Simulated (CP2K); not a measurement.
Al2Ru: geometry relaxation (part 3 of 4)

Al2Ru (Fddd, 6 atoms in the cell); DFT, PBE, Gaussian and plane waves, basis DZVP-MOLOPT-SR-GTH, GTH potentials (CP2K 2026.2); 5×5×5 k-mesh. The structure derives from a Materials Project entry. The geometry comes from this level: r2SCAN.

Geometry of the input (Å; fractional positions):
```
5.9334  0.0000  0.0000
3.2510  3.7761  0.0000
2.6824  -0.8427  3.6809
Al 0.0790  0.4210  0.0790
Al 0.4210  0.0790  0.4210
Al 0.1710  0.8290  0.1710
Al 0.8290  0.1710  0.8290
Ru 0.7500  0.7500  0.7500
Ru 0.5000  0.5000  0.5000
```

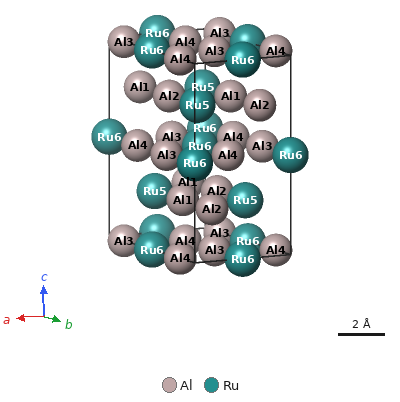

The input geometry (spheres-only view of the cell 4 times as large as that of the calculation, set on its symmetry axes, seen at an oblique angle; atoms are numbered from 1 in the order of the input).

### Log, continued
```
  ------------------------------------------------------------------------------
     1 NoMix/Diag. 0.30E+00    2.2     1.24090416      -199.2974759814 -1.99E+02
     2 Broy./Diag. 0.30E+00    3.2     0.15074102      -201.6927787041 -2.40E+00
     3 Broy./Diag. 0.30E+00    3.2     0.05049116      -197.4828296115  4.21E+00
     4 Broy./Diag. 0.30E+00    3.2     0.03076441      -198.0297372765 -5.47E-01
     5 Broy./Diag. 0.30E+00    3.2     0.00468270      -197.7788096345  2.51E-01
     6 Broy./Diag. 0.30E+00    3.2     0.00292751      -197.8845101911 -1.06E-01
     7 Broy./Diag. 0.30E+00    3.2     0.00020362      -197.8660734997  1.84E-02
     8 Broy./Diag. 0.30E+00    3.2     0.00021837      -197.8675896599 -1.52E-03
     9 Broy./Diag. 0.30E+00    3.2     0.00015189      -197.8679984838 -4.09E-04
    10 Broy./Diag. 0.30E+00    3.2     0.00000832      -197.8678524806  1.46E-04
    11 Broy./Diag. 0.30E+00    3.2     0.00001442      -197.8676271163  2.25E-04
    12 Broy./Diag. 0.30E+00    3.2     0.00000140      -197.8675503164  7.68E-05
    13 Broy./Diag. 0.30E+00    3.2     0.00000078      -197.8675778553 -2.75E-05

  *** SCF run converged in    13 steps ***

  Electronic density on regular grids:        -44.0000000003       -0.0000000003
  Core density on regular grids:               43.9999999954       -0.0000000046
  Total charge density on r-space grids:       -0.0000000049
  Total charge density g-space grids:          -0.0000000049

  Overlap energy of the core charge distribution:               0.00000000000044
  Self energy of the core charge distribution:               -358.45719587266751
  Core Hamiltonian energy:                                     83.53576582293013
  Hartree energy:                                             100.72502340995885
  Exchange-correlation energy:                                -23.67116886808283
  Electronic entropic energy:                                  -0.00000234766959
  Fermi energy:                                                 0.42302716270819

  Total energy:                                              -197.86757785532450
  Total energy (extrapolated to T->0):                       -197.86757668148971

 ENERGY| Total FORCE_EVAL ( QS ) energy [hartree]           -197.867572481674017

 FORCES| Atomic forces [hartree/bohr]
 FORCES|   Atom     x               y               z               |f|
 FORCES|      1 -4.55240878E-04 -4.17439772E-05  7.28873101E-05   4.62924807E-04
 FORCES|      2 -3.60474114E-04 -1.41901158E-04 -8.01983242E-04   8.90648442E-04
 FORCES|      3  4.55293866E-04  4.16627894E-05 -7.27977254E-05   4.62955507E-04
 FORCES|      4  3.60664812E-04  1.42562364E-04  8.01920579E-04   8.90774803E-04
 FORCES|      5 -5.66990490E-05 -2.29270429E-04 -3.76150726E-04   4.44149840E-04
 FORCES|      6  5.52863072E-05  2.28608227E-04  3.75541076E-04   4.43113301E-04
 FORCES| Sum    -1.16905567E-06 -8.21836975E-08 -5.82728942E-07
 FORCES| Total atomic force                                       1.30882326E-06

 STRESS| Analytical stress tensor [bar]
 STRESS|                        x                   y                   z
 STRESS|      x        3.11166386144E+03   4.01001588673E+03   7.33967057016E+03
 STRESS|      y        4.01001588673E+03  -3.53332415689E+03   9.58342982568E+01
 STRESS|      z        7.33967057016E+03   9.58342982568E+01  -5.85324882732E+03
 STRESS| 1/3 Trace                                            -2.09163637426E+03
 STRESS| Determinant                                           3.54430738011E+11

 STRESS| Eigenvectors and eigenvalues of the analytical stress tensor [bar]
 STRESS|                        1                   2                   3
 STRESS| Eigenvalues  -1.05318431390E+04  -4.05082264805E+03   8.30775666432E+03
 STRESS|      x          -0.517776477033     -0.108443859574      0.848615018222
 STRESS|      y           0.285633107771      0.913101892108      0.290961616668
 STRESS|      z           0.806424979509     -0.393045625786      0.441807524239

 SPGR STRESS| Symmetrized stress tensor [GPa]
 SPGR STRESS|                        x                   y                   z
 SPGR STRESS|      x       -7.37042926270E-02  -8.00681644814E-02   6.74632273072E-02
 SPGR STRESS|      y       -8.00681644814E-02  -2.21605167441E-01  -2.10313655871E-01
 SPGR STRESS|      z        6.74632273072E-02  -2.10313655871E-01  -3.18933846430E-01
 SPGR STRESS| 1/3 Trace                                            -2.04747768832E-01
 SPGR STRESS| Determinant                                           3.37617869495E-03

 SPGR STRESS| Eigenvectors and eigenvalues of the symmetrized stress tensor [GPa]
 SPGR STRESS|                        1                   2                   3
 SPGR STRESS| Eigenvalues  -4.86162892942E-01  -1.69138685454E-01   4.10582718984E-02
 SPGR STRESS|      x          -0.007697084056      0.738801553565      0.673879083625
 SPGR STRESS|      y           0.620841074167      0.531814906640     -0.575959430604
 SPGR STRESS|      z           0.783898664066     -0.413938605986      0.462771774151

 OPT| **************************************************************************
 OPT| Step number                                                              5
 OPT| Optimization method                                                   BFGS
 OPT| Total energy [hartree]                                     -197.8675724817
 OPT| Internal pressure [bar]                                   -2047.4776883244
 OPT| Effective energy change [hartree]                            -0.0000011026
 OPT| Predicted energy change [hartree]                            -0.0000084365
 OPT| Scaling factor                                                0.0000000000
 OPT| Step size                                                     0.0104868946
 OPT| Trust radius                                                  0.4724315332
 OPT| Decrease in energy                                                     YES
 OPT| Used time [s]                                                       49.437
 OPT|
 OPT| Maximum step size                                             0.0104868946
 OPT| Convergence limit for maximum step size                       0.0030000000
 OPT| Maximum step size is converged                                          NO
 OPT|
 OPT| RMS step size                                                 0.0026997434
 OPT| Convergence limit for RMS step size                           0.0015000000
 OPT| RMS step size is converged                                              NO
 OPT|
 OPT| Maximum gradient                                              0.0008787089
 OPT| Convergence limit for maximum gradient                        0.0003000000
 OPT| Maximum gradient is converged                                           NO
 OPT|
 OPT| RMS gradient                                                  0.0002785418
 OPT| Convergence limit for RMS gradient                            0.0003000000
 OPT| RMS gradient is converged                                              YES
 OPT|
 OPT| Pressure deviation [bar]                                  -2047.4776883244
 OPT| Pressure tolerance [bar]                                    300.0000000000
 OPT| Pressure is converged                                                   NO
 OPT| **************************************************************************
 OPT| Estimated peak process memory after this step [MiB]                    421

 --------------------------
 OPTIMIZATION STEP:      6
 --------------------------

 CELL| Volume [angstrom^3]:                                            84.140143
 CELL| Vector a [angstrom]:       5.964     0.000     0.000   |a| =     5.963893
 CELL| Vector b [angstrom]:       3.247     3.806     0.000   |b| =     5.002574
 CELL| Vector c [angstrom]:       2.687    -0.862     3.707   |c| =     4.658642
 CELL| Angle (b,c), alpha [degree]:                                    76.491645
 CELL| Angle (a,c), beta  [degree]:                                    54.780029
 CELL| Angle (a,b), gamma [degree]:                                    49.532308
 CELL| Numerically orthorhombic:                                              NO
 CELL| Periodicity                                                           XYZ

 Extrapolation method: initial_guess

 Number of electrons:                                                         44
 Number of occupied orbitals:                                                 22
 Number of molecular orbitals:                                                34

 Number of orbital functions:                                                104
 Number of independent orbital functions:                                    104

 SCF WAVEFUNCTION OPTIMIZATION

  ------------------------------------------------------------------------------
     1 Broy./Diag. 0.30E+00    2.2     1.24117181      -199.2999763041 -1.99E+02
     2 Broy./Diag. 0.30E+00    3.2     0.15083080      -201.6934532524 -2.39E+00
     3 Broy./Diag. 0.30E+00    3.2     0.05041766      -197.4837618450  4.21E+00
     4 Broy./Diag. 0.30E+00    3.2     0.03074121      -198.0291232763 -5.45E-01
     5 Broy./Diag. 0.30E+00    3.2     0.00468948      -197.7788216902  2.50E-01
     6 Broy./Diag. 0.30E+00    3.2     0.00294040      -197.8844576101 -1.06E-01
     7 Broy./Diag. 0.30E+00    3.2     0.00020676      -197.8660484925  1.84E-02
     8 Broy./Diag. 0.30E+00    3.2     0.00025982      -197.8676380139 -1.59E-03
     9 Broy./Diag. 0.30E+00    3.2     0.00018035      -197.8680007388 -3.63E-04
    10 Broy./Diag. 0.30E+00    3.2     0.00000811      -197.8678561133  1.45E-04
    11 Broy./Diag. 0.30E+00    3.2     0.00001458      -197.8676277374  2.28E-04
    12 Broy./Diag. 0.30E+00    3.2     0.00000134      -197.8675539429  7.38E-05
    13 Broy./Diag. 0.30E+00    3.2     0.00000082      -197.8675793860 -2.54E-05

  *** SCF run converged in    13 steps ***

  Electronic density on regular grids:        -44.0000000006       -0.0000000006
  Core density on regular grids:               43.9999999954       -0.0000000046
  Total charge density on r-space grids:       -0.0000000052
  Total charge density g-space grids:          -0.0000000052

  Overlap energy of the core charge distribution:               0.00000000000044
  Self energy of the core charge distribution:               -358.45719587266751
  Core Hamiltonian energy:                                     83.53933712348326
  Hartree energy:                                             100.72273199465238
  Exchange-correlation energy:                                -23.67245004282997
  Electronic entropic energy:                                  -0.00000258885293
  Fermi energy:                                                 0.42344496095763

  Total energy:                                              -197.86757938598765
  Total energy (extrapolated to T->0):                       -197.86757809156120

 ENERGY| Total FORCE_EVAL ( QS ) energy [hartree]           -197.867574155304283

 FORCES| Atomic forces [hartree/bohr]
 FORCES|   Atom     x               y               z               |f|
 FORCES|      1 -3.53772752E-04 -1.12821124E-04  1.69296188E-04   4.08099210E-04
 FORCES|      2 -5.02360833E-04 -4.32524678E-05 -8.89583006E-04   1.02254345E-03
 FORCES|      3  3.53674328E-04  1.12839182E-04 -1.69081582E-04   4.07929887E-04
 FORCES|      4  5.02530821E-04  4.36867814E-05  8.89547555E-04   1.02261460E-03
 FORCES|      5 -6.07477149E-05 -2.18543870E-04 -3.67629322E-04   4.31975724E-04
 FORCES|      6  5.95082302E-05  2.18005142E-04  3.66866174E-04   4.30880797E-04
 FORCES| Sum    -1.16792107E-06 -8.63565613E-08 -5.83992617E-07
 FORCES| Total atomic force                                       1.30864222E-06

 STRESS| Analytical stress tensor [bar]
 STRESS|                        x                   y                   z
 STRESS|      x        3.05617337103E+03   4.57938151382E+03   7.40423263905E+03
 STRESS|      y        4.57938151382E+03  -2.15244690191E+03   1.57297293103E+03
 STRESS|      z        7.40423263905E+03   1.57297293103E+03  -3.88519613836E+03
 STRESS| 1/3 Trace                                            -9.93823223079E+02
 STRESS| Determinant                                           3.24143338720E+11

 STRESS| Eigenvectors and eigenvalues of the analytical stress tensor [bar]
 STRESS|                        1                   2                   3
 STRESS| Eigenvalues  -8.83049398345E+03  -3.80304629284E+03   9.65207060705E+03
 STRESS|      x          -0.573397243617     -0.196421693359      0.795383001698
 STRESS|      y           0.206451167083      0.904863458935      0.372290258124
 STRESS|      z           0.792838897017     -0.377677956812      0.478294725368

 SPGR STRESS| Symmetrized stress tensor [GPa]
 SPGR STRESS|                        x                   y                   z
 SPGR STRESS|      x       -6.38288945095E-02  -5.02936873550E-02   4.13247933459E-02
 SPGR STRESS|      y       -5.02936873550E-02  -9.69716306696E-02  -5.66363936216E-02
 SPGR STRESS|      z        4.13247933459E-02  -5.66363936216E-02  -1.23303106897E-01
 SPGR STRESS| 1/3 Trace                                            -9.47012106921E-02
 SPGR STRESS| Determinant                                           1.54462134801E-04

 SPGR STRESS| Eigenvectors and eigenvalues of the symmetrized stress tensor [GPa]
 SPGR STRESS|                        1                   2                   3
 SPGR STRESS| Eigenvalues  -1.68301083773E-01  -1.23249037825E-01   7.44648952160E-03
 SPGR STRESS|      x          -0.015893258414      0.738251147016      0.674338674752
 SPGR STRESS|      y           0.614855545551      0.539052676639     -0.575651691489
 SPGR STRESS|      z           0.788479589110     -0.405471892661      0.462485115241

 OPT| **************************************************************************
 OPT| Step number                                                              6
 OPT| Optimization method                                                   BFGS
 OPT| Total energy [hartree]                                     -197.8675741553
 OPT| Internal pressure [bar]                                    -947.0121069211
 OPT| Effective energy change [hartree]                            -0.0000016736
 OPT| Predicted energy change [hartree]                            -0.0000041353
 OPT| Scaling factor                                                0.0000000000
 OPT| Step size                                                     0.0065772458
 OPT| Trust radius                                                  0.4724315332
 OPT| Decrease in energy                                                     YES
 OPT| Used time [s]                                                       49.445
 OPT|
 OPT| Maximum step size                                             0.0065772458
 OPT| Convergence limit for maximum step size                       0.0030000000
 OPT| Maximum step size is converged                                          NO
 OPT|
 OPT| RMS step size                                                 0.0017600109
 OPT| Convergence limit for RMS step size                           0.0015000000
 OPT| RMS step size is converged                                              NO
 OPT|
 OPT| Maximum gradient                                              0.0003396973
 OPT| Convergence limit for maximum gradient                        0.0003000000
 OPT| Maximum gradient is converged                                           NO
 OPT|
 OPT| RMS gradient                                                  0.0001830851
 OPT| Convergence limit for RMS gradient                            0.0003000000
 OPT| RMS gradient is converged                                              YES
 OPT|
 OPT| Pressure deviation [bar]                                   -947.0121069211
 OPT| Pressure tolerance [bar]                                    300.0000000000
 OPT| Pressure is converged                                                   NO
 OPT| **************************************************************************
 OPT| Estimated peak process memory after this step [MiB]                    424

 --------------------------
 OPTIMIZATION STEP:      7
 --------------------------

 CELL| Volume [angstrom^3]:                                            84.100999
 CELL| Vector a [angstrom]:       5.964     0.000     0.000   |a| =     5.963803
 CELL| Vector b [angstrom]:       3.247     3.805     0.000   |b| =     5.001877
 CELL| Vector c [angstrom]:       2.687    -0.862     3.706   |c| =     4.658135
 CELL| Angle (b,c), alpha [degree]:                                    76.492522
 CELL| Angle (a,c), beta  [degree]:                                    54.772731
 CELL| Angle (a,b), gamma [degree]:                                    49.528261
 CELL| Numerically orthorhombic:                                              NO
 CELL| Periodicity                                                           XYZ

 Extrapolation method: initial_guess

 Number of electrons:                                                         44
 Number of occupied orbitals:                                                 22
 Number of molecular orbitals:                                                34

 Number of orbital functions:                                                104
 Number of independent orbital functions:                                    104

 SCF WAVEFUNCTION OPTIMIZATION
```

Cost: the PBE relaxation behind this (6 atoms in its input) took 7.3 min (wall time) on 2 threads of Arm Neoverse V1. Launch command: `cp2k.psmp -i run.inp`. The host was shared with other jobs, which can slow a run.
